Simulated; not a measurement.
## As: one change and its effect

System: As (slab, 4 atoms in the cell).
Method of run A: DFT PBE+D3(BJ), scalar-relativistic, plane waves, PAW, no spin polarisation.

The structure derives from an entry of the Crystallography Open Database. The input holds or restrains some coordinates. Text and figures count atoms from 1; the logs count them from 0 in places.

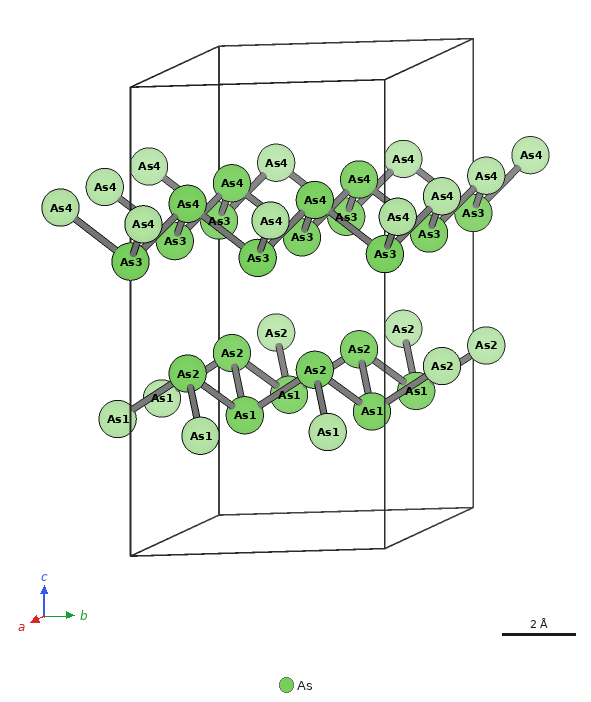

**Figure 1.** The structure as given in the input (ball-and-stick view of the 2 × 2 repeat of the cell, with the vacuum cut short, seen slightly off an axis; neighbours outside the cell are drawn fainter; atoms are numbered from 1 in the order of the input). An atom can appear more than once, as a periodic image.

**The input, run A**
```yaml
crystal:
  lattice:
    - [3.571624309, 0.0, 0.0]
    - [-1.7858121545, 3.0931173844, 0.0]
    - [0.0, 0.0, 20.295123954]
  atoms:
    - { symbol: As, position: [0.3333333333, 0.6666666667, 0.2217281358] }
    - { symbol: As, position: [0.6666666667, 0.3333333333, 0.2905484692] }
    - { symbol: As, position: [1.0, 1.0, 0.4565694075] }
    - { symbol: As, position: [0.6666666667, 1.3333333333, 0.5253900154] }
basis:
  ecutwfc: 420
kpoints:
  mp_grid: { grid: [9, 9, 1] }
hamiltonian:
  xc: pbe
  dispersion: d3bj
scf:
  occupations: { method: gaussian, width: 0.05 }
output:
  forces: true
  eigenvalues: true
relax:
  adjacent_minimum: "off"
  f_tol: 0.003
  max_steps: 20
  constraints: [{ site: 0 }, { sites: [1, 2, 3], fix: xy }]
efield:
  axis: 3
  dipole_correction: true
  ramp_width: 0.04
```

Command:
```bash
dft run input.yaml --threads 4 --pin off --max-ram 12288MiB --backend cpu --events-out ev --progress --plain --runs-dir out
```

Hardware: 4 threads of Arm Neoverse V2, 24 GiB of memory available, shared host.

**Output, shortened to warnings, some set-up lines, iterations and results (run A)**
```
Basis set: ecut = 420 eV, 4333 PW (Γ), exchange–correlation on 48×48×288 points (8 copies of the dense FFT grid, shifted against one another)
Symmetry: 6 space group operations
k-points: 12 of 81 (time reversal used)
Initial density: superposition of atomic densities (neutral atoms: chi_scale 0, normalization atom), corrected by the library's trained network
[...]
SCF iter   1: F=—  HF=-19425.598594 eV  |F-HF|=—  |Δ(HF+E_count)|=         —  Δρ=9.85e-4  dr2=5.37e-3  ethr=1.77e-3  p=0.006 e·Å  D=5.19e-3 V/Å  ΔV_dip=-0.11 eV  …
SCF iter   2: F=—  HF=-19425.599017 eV  |F-HF|=—  |Δ(HF+E_count)|=   4.24e-4  Δρ=7.30e-4  dr2=2.83e-3  ethr=8.95e-6  p=0.000 e·Å  D=7.01e-5 V/Å  ΔV_dip=-0.00 eV  …
SCF iter   3: F=—  HF=-19425.598996 eV  |F-HF|=—  |Δ(HF+E_count)|=   2.10e-5  Δρ=4.13e-4  dr2=1.07e-3  ethr=4.71e-6  p=0.006 e·Å  D=4.48e-3 V/Å  ΔV_dip=-0.09 eV  …
SCF iter   4: F=—  HF=-19425.599139 eV  |F-HF|=—  |Δ(HF+E_count)|=   1.43e-4  Δρ=1.64e-4  dr2=2.42e-4  ethr=1.78e-6  p=0.003 e·Å  D=2.47e-3 V/Å  ΔV_dip=-0.05 eV  …
SCF iter   5: F=—  HF=-19425.599148 eV  |F-HF|=—  |Δ(HF+E_count)|=   8.73e-6  Δρ=7.89e-5  dr2=1.65e-5  ethr=4.04e-7  p=0.004 e·Å  D=3.00e-3 V/Å  ΔV_dip=-0.06 eV  …
[... 46 lines ...]
SCF iter   3: F=—  HF=-19425.638075 eV  |F-HF|=—  |Δ(HF+E_count)|=   9.98e-8  Δρ=6.00e-6  dr2=6.21e-7  ethr=3.38e-10  p=0.008 e·Å  D=6.77e-3 V/Å  ΔV_dip=-0.14 eV  …
SCF iter   4: F=—  HF=-19425.638075 eV  |F-HF|=—  |Δ(HF+E_count)|=   7.18e-8  Δρ=1.59e-6  dr2=1.53e-8  ethr=3.38e-10  p=0.008 e·Å  D=6.71e-3 V/Å  ΔV_dip=-0.14 eV  …
SCF iter   5: F=-19425.638075 eV  HF=-19425.638075 eV  |F-HF|=5.30e-9  |Δ(HF+E_count)|=  2.33e-10  Δρ=1.02e-6  dr2=6.71e-9  ethr=1.50e-11  p=0.008 e·Å  D=6.72e-3 V/Å  …
SCF 6 converged in 5 iterations: F = -19425.638075 eV  dr2 = 6.71e-9
relax step   6: F+E_penalty+E_count = -19425.63807467 eV  Δ(F+E_penalty+E_count) = -1.053e-6 eV  max|allowed force component| = 3.156e-4 eV/Å  Δτ_max = 0.0006 Å  (5 SCF …
SCF converged after 5 iterations
Free energy (F): -19425.638075 eV
Harris-Foulkes:  -19425.638075 eV  (|F-HF|=5.30e-9)
Internal energy: -19425.638075 eV  (E = F + TS)
E sigma→0 (E₀):  -19425.638075 eV
Fermi energy:    1.415648 eV
Dipole field:    D = 0.006694 V/Å  (p = 0.008294 e·Å, saw-weighted, corrected)
Work function:   Φ+ = 4.3158 eV   Φ− = 4.4516 eV
Levels:          The Fermi level and band energies are counted from a zero that moves with the ramp; work functions are not
--- Per-component energies (eV) ---
  E_band       = -1482.708296
  E_kinetic    = 409.953734
  E_local      = -45127.237585  (includes V_loc(G=0)·N_el)
  E_nonlocal   = -2682.952612
  E_hartree    = 22650.554624
  E_xc         = -316.466044
  E_vxc        = -316.061246  (∫ρ·V_xc dr)
  E_paw        = -7338.142358  (= ΣΔE_a)
  E_vpaw       = 932.355895  (= ΣTr[D̂ρ^β])
  E_aug_tail   = 0.000029  (compensation charges beyond the density's cutoff)
  E_efield     = 0.000028  (sawtooth field / dipole correction)
  E_vefield    = 0.116373  (∫n·V_field dr)
  E_ewald      = 12979.821930
  E_disp       = -1.169820  (pairwise vdW)
  E_smearing   = -0.000000  (= −TS)
  E_closure    = 0.000000  (closes the sum)
  Σ components = -19425.638075   (vs F -19425.638075, Δ=0.00e0)
--- Forces (eV/Å), atoms counted from 1 ---
  atom   1  As    -0.00000000     0.00000000     0.00012237
  atom   2  As     0.00000000    -0.00000000    -0.00031563
  atom   3  As     0.00000000     0.00000000     0.00015247
  atom   4  As    -0.00000000    -0.00000000     0.00002281
  max |Σ_I F_I| component: 1.80e-5 eV/Å
--- Relaxed structure (6 steps of the walk, 6 accepted, 0 SCFs on fresh bases) ---
  F+E_penalty+E_count = -19425.63807467 eV   max|allowed force component| = 3.156e-4 eV/Å
  atoms:
    - { symbol: As, position: [0.33333333333333337, 0.6666666666666667, 0.2217281358] }
    - { symbol: As, position: [0.6666666666666667, 0.33333333333333326, 0.2903394386288311] }
    - { symbol: As, position: [1.0, 1.0000000000000002, 0.4281250756900117] }
    - { symbol: As, position: [0.6666666666666667, 1.3333333333333335, 0.496962903011906] }
```

For run B the input was changed thus:
```diff
-  dispersion: d3bj
+  dispersion: d4
```

How does run B compare with run A?

The total energies belong to different models, so their difference says nothing on which is more stable or more accurate. The gap on the mesh goes from 0.56 to 0.52 eV. The SCF takes 56 iterations over all geometry steps against 44.

**Output, shortened to warnings, some set-up lines, iterations and results (run B)**
```
Basis set: ecut = 420 eV, 4333 PW (Γ), exchange–correlation on 48×48×288 points (8 copies of the dense FFT grid, shifted against one another)
Symmetry: 6 space group operations
k-points: 12 of 81 (time reversal used)
Initial density: superposition of atomic densities (neutral atoms: chi_scale 0, normalization atom), corrected by the library's trained network
[...]
SCF iter   1: F=—  HF=-19425.730399 eV  |F-HF|=—  |Δ(HF+E_count)|=         —  Δρ=9.85e-4  dr2=5.37e-3  ethr=1.77e-3  p=0.006 e·Å  D=5.19e-3 V/Å  ΔV_dip=-0.11 eV  …
SCF iter   2: F=—  HF=-19425.730823 eV  |F-HF|=—  |Δ(HF+E_count)|=   4.24e-4  Δρ=7.30e-4  dr2=2.83e-3  ethr=8.95e-6  p=0.000 e·Å  D=7.01e-5 V/Å  ΔV_dip=-0.00 eV  …
SCF iter   3: F=—  HF=-19425.730802 eV  |F-HF|=—  |Δ(HF+E_count)|=   2.10e-5  Δρ=4.13e-4  dr2=1.07e-3  ethr=4.71e-6  p=0.006 e·Å  D=4.48e-3 V/Å  ΔV_dip=-0.09 eV  …
SCF iter   4: F=—  HF=-19425.730944 eV  |F-HF|=—  |Δ(HF+E_count)|=   1.43e-4  Δρ=1.64e-4  dr2=2.42e-4  ethr=1.78e-6  p=0.003 e·Å  D=2.47e-3 V/Å  ΔV_dip=-0.05 eV  …
SCF iter   5: F=—  HF=-19425.730953 eV  |F-HF|=—  |Δ(HF+E_count)|=   8.73e-6  Δρ=7.89e-5  dr2=1.65e-5  ethr=4.04e-7  p=0.004 e·Å  D=3.00e-3 V/Å  ΔV_dip=-0.06 eV  …
[... 62 lines ...]
SCF iter   2: F=—  HF=-19425.778548 eV  |F-HF|=—  |Δ(HF+E_count)|=   3.35e-5  Δρ=7.81e-6  dr2=6.59e-8  ethr=4.30e-10  p=0.009 e·Å  D=7.03e-3 V/Å  ΔV_dip=-0.14 eV  …
SCF iter   3: F=—  HF=-19425.778548 eV  |F-HF|=—  |Δ(HF+E_count)|=   1.65e-8  Δρ=2.20e-6  dr2=7.14e-8  ethr=1.10e-10  p=0.009 e·Å  D=7.04e-3 V/Å  ΔV_dip=-0.14 eV  …
SCF iter   4: F=-19425.778548 eV  HF=-19425.778548 eV  |F-HF|=7.44e-9  |Δ(HF+E_count)|=   7.57e-9  Δρ=7.58e-7  dr2=5.79e-9  ethr=1.50e-11  p=0.009 e·Å  D=7.02e-3 V/Å  …
SCF 8 converged in 4 iterations: F = -19425.778548 eV  dr2 = 5.79e-9
relax step   8: F+E_penalty+E_count = -19425.77854824 eV  Δ(F+E_penalty+E_count) = -4.804e-7 eV  max|allowed force component| = 5.417e-5 eV/Å  Δτ_max = 0.0004 Å  (4 SCF …
SCF converged after 4 iterations
Free energy (F): -19425.778548 eV
Harris-Foulkes:  -19425.778548 eV  (|F-HF|=7.44e-9)
Internal energy: -19425.778548 eV  (E = F + TS)
E sigma→0 (E₀):  -19425.778548 eV
Fermi energy:    1.434286 eV
Dipole field:    D = 0.007093 V/Å  (p = 0.008788 e·Å, saw-weighted, corrected)
Work function:   Φ+ = 4.2937 eV   Φ− = 4.4376 eV
Levels:          The Fermi level and band energies are counted from a zero that moves with the ramp; work functions are not
--- Per-component energies (eV) ---
  E_band       = -1482.919829
  E_kinetic    = 410.079614
  E_local      = -45508.282124  (includes V_loc(G=0)·N_el)
  E_nonlocal   = -2682.951537
  E_hartree    = 22840.947559
  E_xc         = -316.538171
  E_vxc        = -316.160902  (∫ρ·V_xc dr)
  E_paw        = -7338.135668  (= ΣΔE_a)
  E_vpaw       = 932.370017  (= ΣTr[D̂ρ^β])
  E_aug_tail   = 0.000028  (compensation charges beyond the density's cutoff)
  E_efield     = 0.000031  (sawtooth field / dipole correction)
  E_vefield    = 0.132853  (∫n·V_field dr)
  E_ewald      = 13170.420038
  E_disp       = -1.318320  (pairwise vdW)
  E_smearing   = -0.000000  (= −TS)
  E_closure    = 0.000000  (closes the sum)
  Σ components = -19425.778548   (vs F -19425.778548, Δ=0.00e0)
--- Forces (eV/Å), atoms counted from 1 ---
  atom   1  As    -0.00000000     0.00000000    -0.00003609
  atom   2  As     0.00000000    -0.00000000    -0.00005417
  atom   3  As     0.00000000     0.00000000     0.00001408
  atom   4  As    -0.00000000     0.00000000     0.00005211
  max |Σ_I F_I| component: 2.41e-5 eV/Å
--- Relaxed structure (8 steps of the walk, 8 accepted, 0 SCFs on fresh bases) ---
  F+E_penalty+E_count = -19425.77854824 eV   max|allowed force component| = 5.417e-5 eV/Å
  atoms:
    - { symbol: As, position: [0.33333333333333337, 0.6666666666666667, 0.2217281358] }
    - { symbol: As, position: [0.6666666666666667, 0.33333333333333326, 0.2902788918870342] }
    - { symbol: As, position: [1.0, 1.0000000000000002, 0.4259623108852024] }
    - { symbol: As, position: [0.6666666666666667, 1.3333333333333335, 0.49476787475736367] }
```

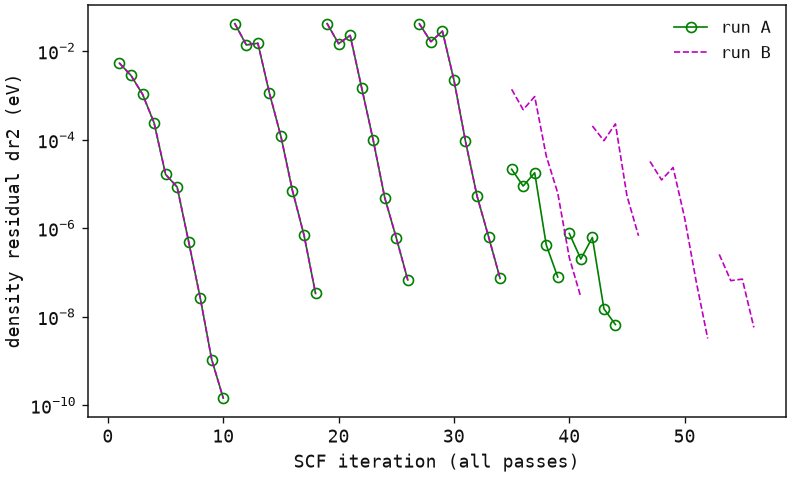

**Figure 2.** Convergence of the two runs: density residual dr2 against the SCF iteration. A break in a curve parts two SCF passes. Run A takes 44 iterations in all, and run B takes 56.

**The two runs side by side**

| quantity | run A | run B |
| --- | --- | --- |
| outcome | converged | converged |
| free energy per atom (eV) | −4856.4095 | −4856.4446 |
| gap on the mesh (eV) | 0.56 | 0.52 |
| work function (eV) | 4.32 | – |
| largest force (eV/Å) | 0.000 | 0.000 |
| SCF iterations | 44 | 56 |
| irreducible k-points | 12 | 12 |
| wall time (shared host) | 11 s | 14 s |
